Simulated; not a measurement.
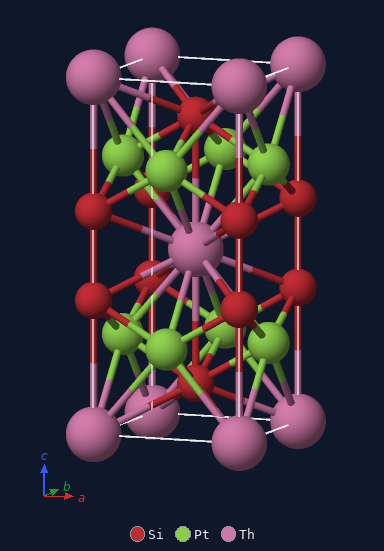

An orthographic ball-and-stick view of the structure, slightly off an axis. The edges of the conventional unit cell are marked. Cell: a = 4.27 Å, b = 4.27 Å, c = 9.81 Å, α = 90.00°, β = 90.00°, γ = 90.00°.

What is drawn is a structure as deposited in the Crystallography Open Database, scaled to 100.7 % of the listed volume; it hasn't been relaxed. The program was used for an electronic-structure calculation on it.

Give a description of the structure.

Answer. The material is ThSi₂Pt₂. Space group: I4/mmm (No. 139). Lattice: body-centred tetragonal. The structure is of the kind named ThCr₂Si₂ type. With Z = 2, the cell contains 2 Th, 4 Si, 4 Pt. The coordination shell of Si holds five Th, four Pt and one Si (about 3.3 to 3.7 Å to Th, 2.5 Å to Pt, 2.5 Å to Si). The coordination shell of Th holds ten Si and eight Pt (about 3.3 to 3.7 Å to Si, 3.2 Å to Pt). The bonds build a three-dimensional framework.

Method used: unnamed code, DFT, PAW plane waves, HSE06, spin-orbit. It ran with plane-wave cutoff 420 eV, k-points about 0.54 Å⁻¹ apart, Fermi-Dirac smearing of 0.1 eV, no moments seeded, so the run stays non-magnetic, spinor wavefunctions.

Metal or not?

Answer. No gap: in this calculation bands cross the Fermi level.

List the Bader charges.

Answer. Th +1.97 e; Si +0.43 e; Pt -1.42 e.

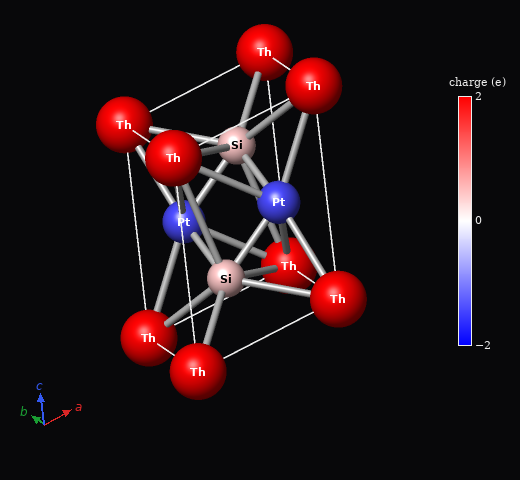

The atoms coloured by those charges. The run's cell of 5 atoms is drawn, so axes and origin can differ from the first picture.

Does this geometry sit at a stationary point of the energy?

Answer. No. The largest force is 1.04 eV/Å, on Si. The pressure is -0.2 GPa. The stress isn't hydrostatic: its largest component is 1.4 GPa in size.

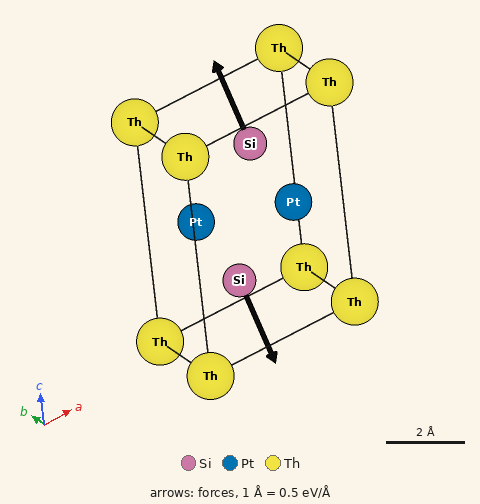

The forces as arrows. The run's cell of 5 atoms is drawn, so axes and origin can differ from the first picture.

Time and hardware: the run behind this (5 atoms in its input) took 2.5 min of wall time on 2 threads (processor not recorded). The program was a development build.
